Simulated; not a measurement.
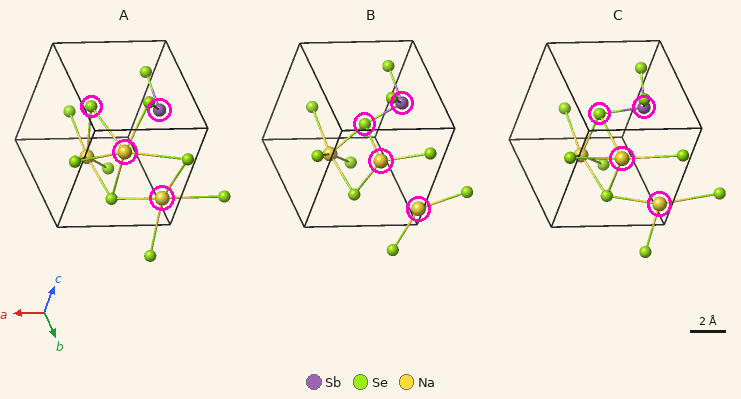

3 geometries from a converged minimum-energy path of a defect cell of composition Na₃SbSe₃ with a Se vacancy (7 atoms in the cell), shuffled. A ball-and-stick model of the simulation cell (origin moved), seen from a free direction. The atoms that move most are ringed. Bonds to atoms that aren't drawn are left out.

The calculation used DFT, PAW plane waves, PBE. Run with plane-wave cutoff 420 eV; k-point mesh 3 × 3 × 3; cold smearing 0.15 eV; 3 movable images; climbing image; force threshold 0.1 eV/Å; iteration limit 40.

> Which of them lies highest in energy?

B. In order along the path, whose images run from 0 to 4: A (image 0, 0.00 eV), C (image 1, +0.13 eV), B (image 2, +0.40 eV). A Se atom travels furthest, 3.94 Å from end to end, along [−3 0 −2], on a path that bends up to 0.11 Å away from the straight line. At the highest image its nearest neighbour (Sb) is 2.52 Å away, against 2.60 Å at the start, and the surrounding atoms stand up to 0.84 Å off the mean of their end positions.

Limits of the set-up: the periodic images lie only 6.5 Å apart, so the values are limited by the cell's size.

Time and hardware: the run behind this (7 atoms in its input) needed 3.3 min of wall time on 4 threads (processor not recorded). The command was `dft run input.yaml --threads 4 --pin off --max-ram 8192MiB --backend cpu --events-out ev --progress --plain --runs-dir out`. The program was a development build.
